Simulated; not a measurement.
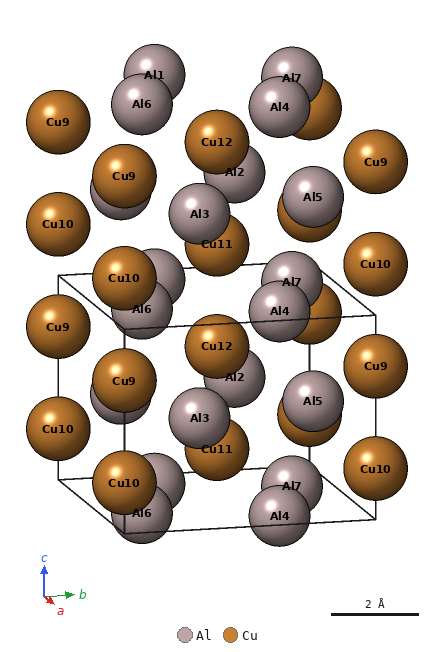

Reference structure: crystalline Al₂Cu (set up in I4/mcm). The picture is a spheres-only view of the cell of the calculation, repeated 1 × 1 × 2 with one cell outlined, seen slightly off an axis.

All numbers below come from DFT PBEsol, scalar-relativistic, plane waves, PAW. Set-up: plane-wave cutoff 420 eV; k-point mesh 6 × 6 × 8; occupations gaussian; smearing width 0.1 eV; no spin polarisation.

Change: Uniaxial strain along c, +3.0 %, is applied. The a and b axes and the atoms are relaxed.

Q: What does the calculation give for the changed structure?

A: The volume changes by +1.6 %, with a = b 5.992 → 5.950 Å (−0.7 %), c 4.829 → 4.974 Å (+3.0 %). The largest moves relative to the cell, 0.015 Å, are those of Al atoms. Cu stays in place. Near-neighbour distances before and after: Cu–Cu 2.414 → 2.487 Å, Al–Al 2.862 → 2.902 Å, Al–Al 2.701 → 2.712 Å. The space group stays I4/mcm (No. 140). The energy rises by 7.3 meV per atom. Pressure: 0.0 GPa before, −1.4 GPa after. The principal stresses (compression positive) are −4.3 GPa along c and none across it.

Drawn alike, the variant:

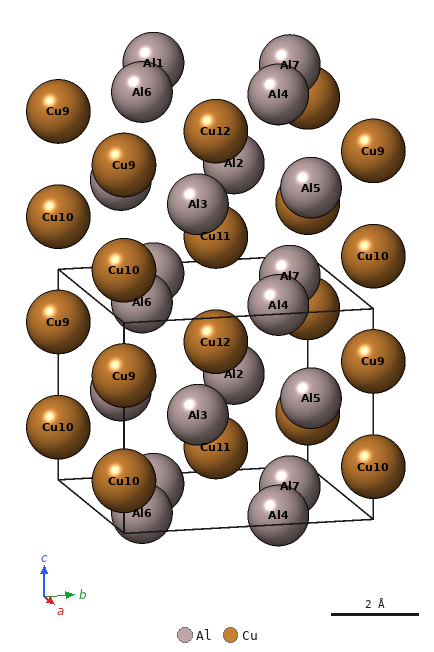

Wall time of the runs with 12 atoms in the input, where recorded: PBEsol single point, 14 s on one thread of Intel Xeon 6975P-C (Granite Rapids); PBEsol cell relaxation, 85 s on one thread of AMD EPYC 9R14 (Zen 4). The times give a sense of scale, and aren't a controlled comparison. The hosts were shared, and the program was a development build.
